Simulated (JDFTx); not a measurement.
# A series of single points on AlN

System: AlN (P6₃mc, 4 atoms in the cell).
Method: Kohn-Sham DFT of a periodic cell, PBE, PseudoDojo-SR-PBE-0.5-standard, no spin polarisation (JDFTx 1.7.0 (patched build)).

The 7 runs differ only in the geometry, by an even scaling of the cell at fixed fractional positions. The structure derives from an entry of the Crystallography Open Database.

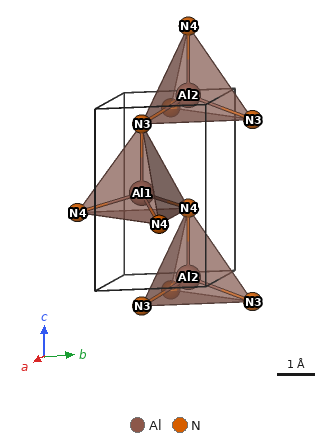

Figure 1. The structure of run 4 (polyhedral view of the cell of the calculation, seen slightly off an axis; polyhedra are completed across the faces of the cell; atoms are numbered from 1 in the order of the input).

### Input of run 4
```
lattice \
    5.8827174260    -2.9413587130     0.0000000000 \
    0.0000000000     5.0945827342     0.0000000000 \
    0.0000000000     0.0000000000     9.4127258268
coords-type Lattice
ion Al     0.6666666667     0.3333333333     0.5000000000 1
ion Al     0.3333333333     0.6666666667     0.0000000000 1
ion N      0.6666666667     0.3333333333     0.8800000000 1
ion N      0.3333333333     0.6666666667     0.3800000000 1

ion-species pseudo/Al.upf
ion-species pseudo/N.upf
elec-cutoff 42 336
elec-ex-corr gga-PBE
kpoint-folding 10 10 6
elec-smearing Fermi 0.0018374661
elec-n-bands 14
electronic-SCF nIterations 100 energyDiffThreshold 1e-09
electronic-minimize nIterations 30 energyDiffThreshold 1e-7
forces-output-coords Cartesian

dump-name run.$VAR
dump End Ecomponents EigStats BandEigs Kpoints Forces Stress
```

Command:
```bash
jdftx -c 1 -i AlN.in -o AlN.out
```

Lattice vectors (Å) and fractional positions of run 4:
```
   3.113000    0.000000    0.000000
  -1.556500    2.695937    0.000000
   0.000000    0.000000    4.981000
Al  0.666667  0.333333  0.500000
Al  0.333333  0.666667  0.000000
N   0.666667  0.333333  0.880000
N   0.333333  0.666667  0.380000
```

Run 6 differs from it as follows:
```diff
-    5.8827174260    -2.9413587130     0.0000000000 \
-    0.0000000000     5.0945827342     0.0000000000 \
-    0.0000000000     0.0000000000     9.4127258268
+    5.9601304801    -2.9800652400     0.0000000000 \
+    0.0000000000     5.1616244056     0.0000000000 \
+    0.0000000000     0.0000000000     9.5365916869
```

### Results, with one run withheld

```tsv
run	volume per atom (Å³)	free energy per atom, from the lowest run given (meV)	pressure (GPa)	gap on the mesh (eV)
1	9.824	41.79	17.77	4.77
2	10.033	22.09	12.49	4.58
3	10.242	8.96	7.70	4.40
4	10.451	1.78	3.36	4.22
5	10.660	0.00	−0.58	4.05
6	10.869	?	?	?
7	11.078	10.69	−7.40	3.72
```

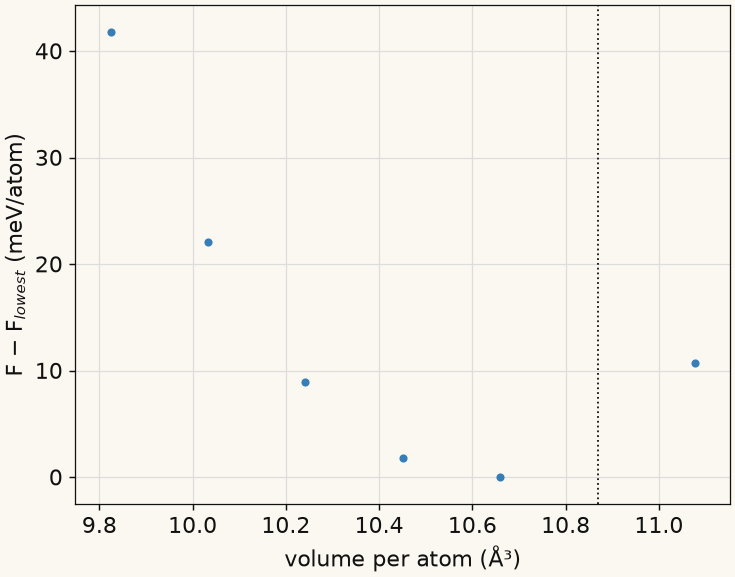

Figure 2. Free energy per atom of the runs given; the dotted line marks run 6.

What should run 6 give?

A cubic polynomial in V^(−2/3) (the Birch–Murnaghan form), fitted to the 6 runs given, misses them by under 0.01 meV per atom. With x = V^(−2/3) − 0.21032 Å⁻², it reads F = 3.967 + 2330.2 x + 3.3716e+05 x² − 60143 x³ (meV per atom). At run 6 it gives 3.12 meV per atom, and the run itself gives 3.12. The slope of the fit gives a pressure −dF/dV of −4.15 GPa there, and the run prints −4.16 GPa. The fit has its minimum at 10.628 Å³ per atom, where V d²F/dV² gives 194 GPa. Cell shape and fractional positions are held, so this is the stiffness under even scaling; the relaxed bulk modulus wasn't computed. The gap on the mesh goes, without turning, from 4.77 eV in run 1 to 3.72 eV in run 7; run 6 has 3.88 eV. These are gaps of this functional on this mesh, which can miss the band edges; they aren't the measured gap.

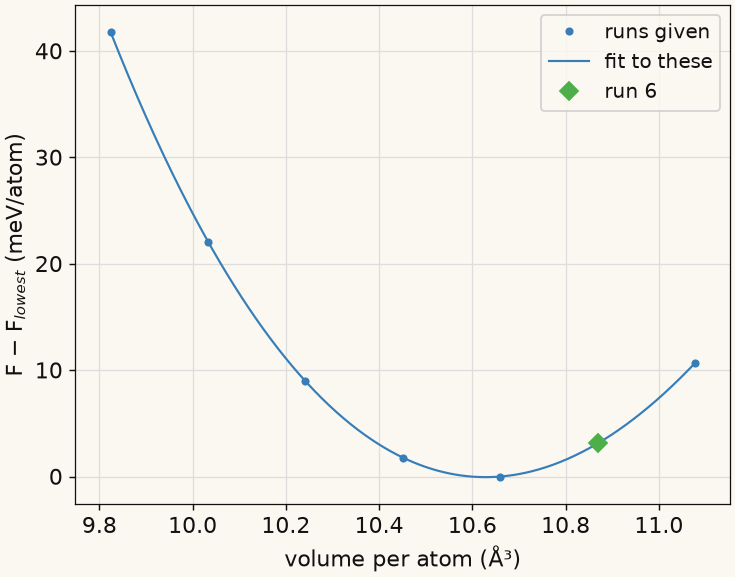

Figure 3. The fit and the withheld run.

### Some lines of the output (run 6)
```
[...]
unit cell volume = 293.383
     Etot =      -24.3391523469714066
        F =      -24.3391523469714066
	HOMO-LUMO gap: +0.142631
	Optical gap  : +0.142631 at state 0 ( [ +0.000000 +0.000000 +0.000000 ] spin 0 )
```

Timing: 7 timed runs behind this (PBE equation of state; inputs of 4 atoms) needed 2.3 to 2.4 min of wall time each (median 2.4 min), on one thread of Arm Neoverse V1. The hosts were shared, so the times are rough.
